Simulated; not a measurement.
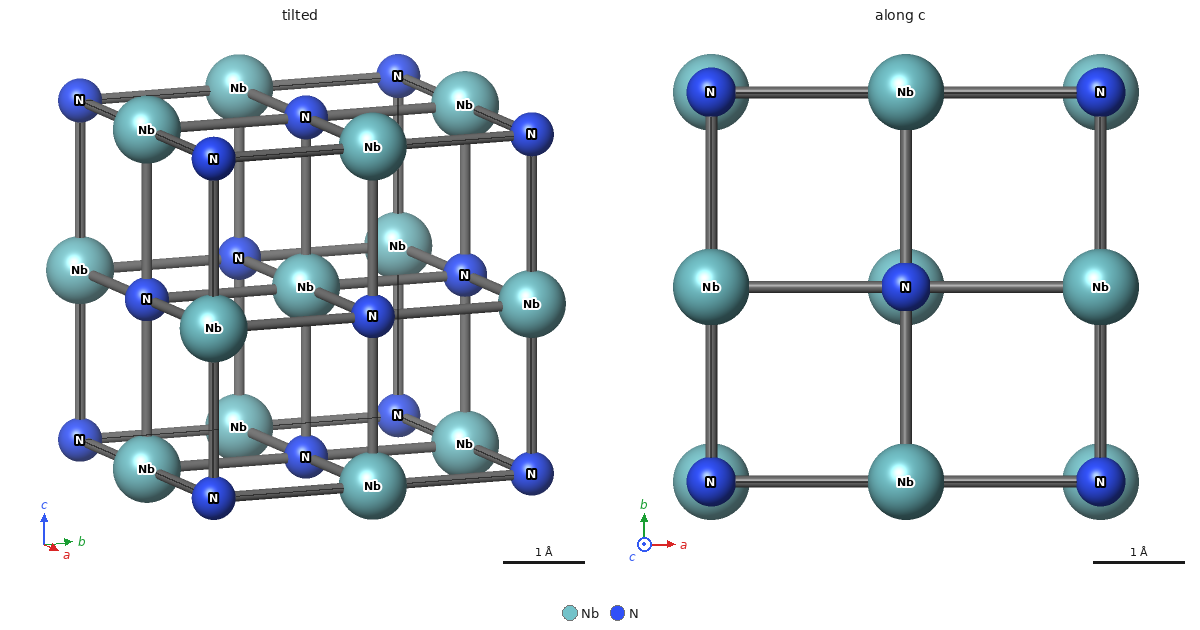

Crystal structure, ball-and-stick style, seen slightly off an axis and along the c axis. The lines enclose the conventional unit cell; boundary atoms appear with their images.

Cell parameters: a = 4.288 Å, b = 4.288 Å, c = 4.288 Å, α = 90.00°, β = 90.00°, γ = 90.00°.

Bond cut-offs: N–Nb up to 2.70 Å (cut-off distances).

Which formula follows from counting the atoms?

Answer. NbN. The cell holds 4 Nb, 4 N, counting shared atoms by their share.

Give the crystal system and centring.

Answer. Face-centred cubic.

What space-group symmetry does the structure have?

Answer. Fm-3m (No. 225), with Nb on 4b and N on 4a.

Identify the structure type.

Answer. Rock salt (NaCl type).

What lies around Nb?

Answer. Six N in an octahedral arrangement at about 2.1 Å. Some metal-metal contacts may not be counted.

Is the bonded network molecular, chain-like, layered or three-dimensional?

Answer. The bonds build a three-dimensional framework.

The structure was taken from a structure as deposited in the Crystallography Open Database. The cell was then strained or its atoms displaced on purpose. The program was used for an electronic-structure calculation on it.

At this level of theory the cell isn't at rest (compressed, at 35 GPa), so its distances can differ from those at equilibrium, the more so the softer the solid.

Timing: the PBE elastic-constant run behind this (2 atoms in its input) needed 26 s (wall time) on one thread of AMD EPYC 9R45 (Zen 5), with a peak memory of 0.52 GiB. The command was `dft run input.yaml --threads 1 --pin off --max-ram 3072MiB --backend cpu --events-out ev --progress --plain --runs-dir out`. The host was shared with other jobs. The program was a development build.
